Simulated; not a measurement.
Consider P.

```
P
1.0
     2.43474    0.00000    0.00524
     0.00000    2.43463    0.00000
    -0.02034    0.00000    9.83589
P
4
Direct
  0.00000 0.00000 0.36547
  0.00000 0.00000 0.87818
  0.99999 0.00000 0.63453
  0.00000 0.00000 0.12182
```

Space group P4/mmm (the run itself found P2/m); a cell that goes back to a database of computed crystals (as listed there, or changed since), not necessarily the ambient phase; not relaxed (largest force 0.3 eV/Å); computed pressure about −3 GPa in this cell.

Theory: DFT PBEsol, scalar-relativistic, plane waves, PAW.

Q: Predict the valence pseudo-density and electron localisation function between the atoms.

A: P–P (2.40 Å): the density is about 0.55 e/Å³ at the midpoint; the ELF peaks at about 0.85 between the atoms.

Q: Metal or insulator at this level of theory?

A: It is metallic or semimetallic at this level of theory: no gap opens.

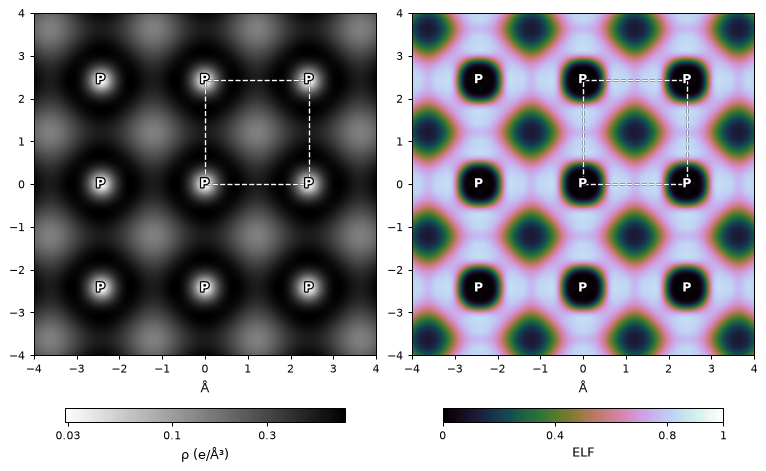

Computed valence pseudo-density and electron localisation function on the (001) plane of the conventional cell, in this order. 

Core electrons are frozen (PAW), and the valence fields are smoothed inside the atomic spheres.

The PBEsol single point behind this (4 atoms in its input) took 41 s on 2 threads of Intel Xeon Platinum 8259CL (Skylake/Cascade Lake), with a peak memory of 0.92 GiB. Command: `dft run input.yaml --threads 2 --pin off --max-ram 5120MiB --backend cpu --events-out ev --progress --plain --runs-dir out`. The host was shared, so the time is rough. The program was a development build.
